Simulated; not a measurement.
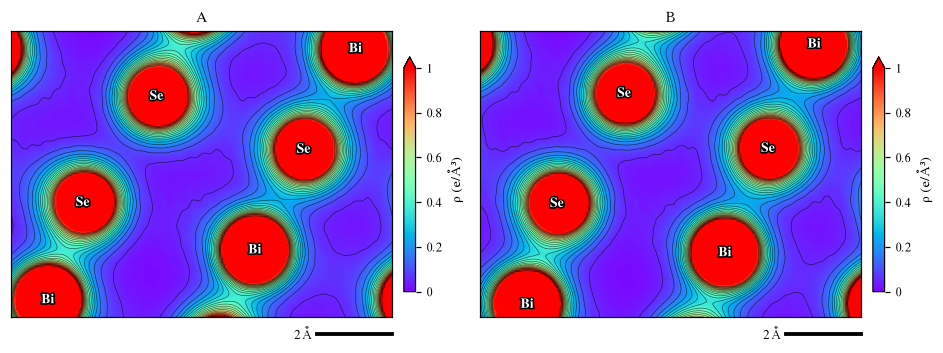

Bi2Se3. The valence pseudo-density of two cells that differ in size and shape, on the (101̄) plane of each (indices in the axes of the calculation cell), at one length scale and on one colour scale; one has 26.2 and the other 27.2 Å³ an atom.

Space group R-3m.

Level of theory: DFT PBEsol, scalar-relativistic, plane waves, PAW.

In a PAW calculation such maps are meaningful between the atoms, not at the nuclei.

The larger cell:

```xyz
5
Lattice="4.1430 0.0000 0.0000 -2.0715 1.1960 9.1635 2.0715 -3.5879 0.0000" Properties=species:S:1:pos:R:3 pbc="T T T"
Bi    2.0715   -1.1960    1.8547
Bi    2.0715   -1.1960    7.3088
Se    0.0000    0.0000    0.0000
Se    0.0000    0.0000    5.8197
Se    4.1430   -2.3920    3.3438
```

The smaller cell: a = 3.977 Å, b = 9.818 Å, c = 3.977 Å, α = 101.69°, β = 60.00°, γ = 101.69°.

Q: Which panel shows the smaller cell, and what does the compression change?

A: Panel A is the smaller cell, by 4 % in volume. From the larger cell to the smaller, the shortest Bi–Se contact goes from 2.82 to 2.77 Å, and the density at its midpoint from 0.35 to 0.38 e/Å³; the pressure goes from 2.4 to 6 GPa.

Of two timed runs behind this (PBEsol single point; inputs of 5 atoms), the shorter needed 26 s of wall time and the longer 29 s, on one thread of AMD EPYC 9R45 (Zen 5). Launch command: `dft run input.yaml --threads 1 --pin off --max-ram 2560MiB --backend cpu --events-out ev --progress --plain --runs-dir out`. The hosts were shared, so the times are rough. The program was a development build.
